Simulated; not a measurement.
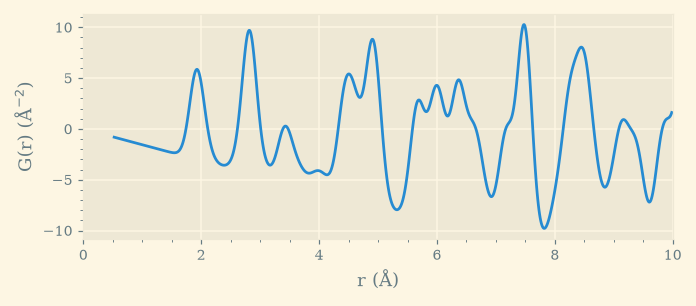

Computed X-ray G(r), with each pair weighted by the product of the atomic numbers (X-ray weights at Q = 0) and a uniform peak width σ = 0.12 Å. There is no Q-range truncation.

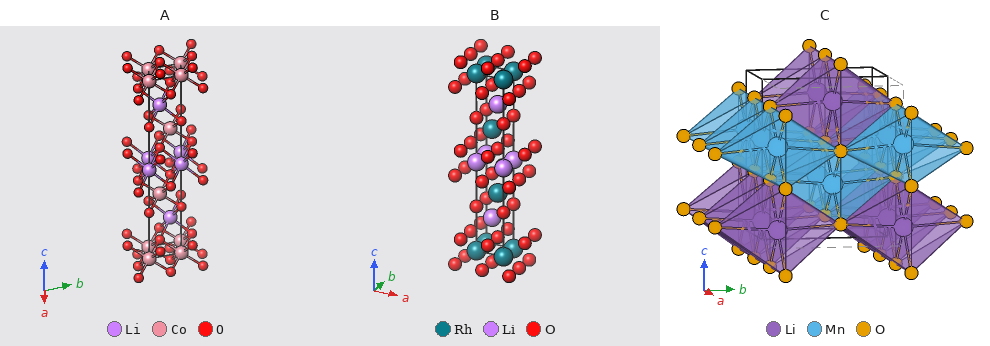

Candidate structures:

A. LiCoO2, a = 2.818 Å, b = 2.818 Å, c = 14.066 Å, α = 90.00°, β = 90.00°, γ = 120.00°, R-3m

B. LiRhO2, a = 3.020 Å, b = 3.020 Å, c = 14.300 Å, α = 90.00°, β = 90.00°, γ = 120.00°, R-3m

C. LiMnO2, a = 2.808 Å, b = 4.574 Å, c = 5.752 Å, α = 90.00°, β = 90.00°, γ = 90.00°, Pmmn

All cells are input geometries of electronic-structure calculations (not necessarily at equilibrium).

**From which structure was the curve computed?**

Candidate A, LiCoO2, R-3m (first clear peaks at 1.93 Å (Co–O) and 2.82 Å (Co–Co, O–O)). The others: B would give first clear peaks at 2.10 Å (Rh–O) and 3.01 Å (Rh–Rh); C would give first clear peaks at 1.93 Å (Mn–O) and 2.27 Å (Mn–O).

Timing: 3 timed runs behind this (inputs of 8 atoms) needed 8.6 s to 1.8 min of wall time each, on 2 threads (processor not recorded). The program was a development build.
